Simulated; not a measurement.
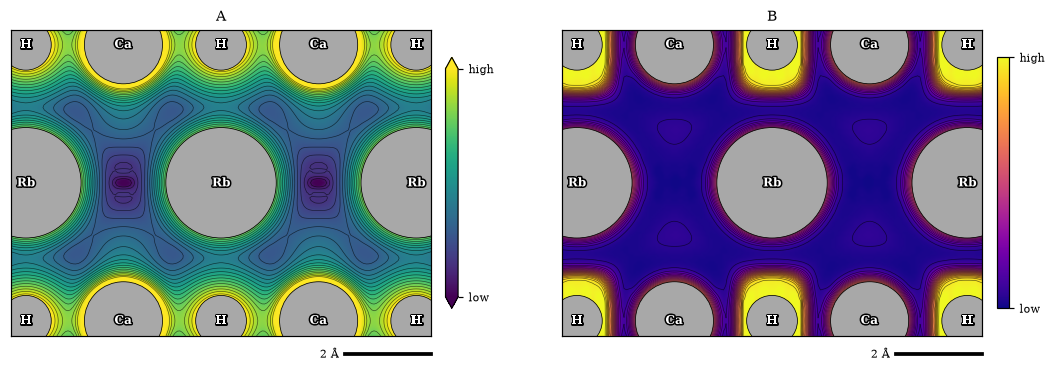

RbCaH3: 2 fields on the (011) plane of the conventional cell, with unlabelled colour scales. Grey discs cover the atomic cores.

Space group Pm-3m; computed pressure about −2 GPa in this cell.

Level of theory: DFT LDA, scalar-relativistic, plane waves, PAW.

Question: The panels show electron localisation function and valence pseudo-density in some order. Assign them.

Answer: Panel A: valence pseudo-density. Panel B: electron localisation function. From the grid: Ca–H (2.27 Å): the density is about 0.24 e/Å³ at the midpoint; the ELF climbs to about 1 towards the hydrogen: a hydride-like H with a filled shell, bound largely ionically. Rb–H (3.21 Å): ρ at the midpoint is about 0.06 e/Å³; the ELF climbs to about 1 towards the hydrogen.

The LDA single point behind this (5 atoms in its input) took 70 s of wall time on one thread (processor not recorded). The program was a development build.
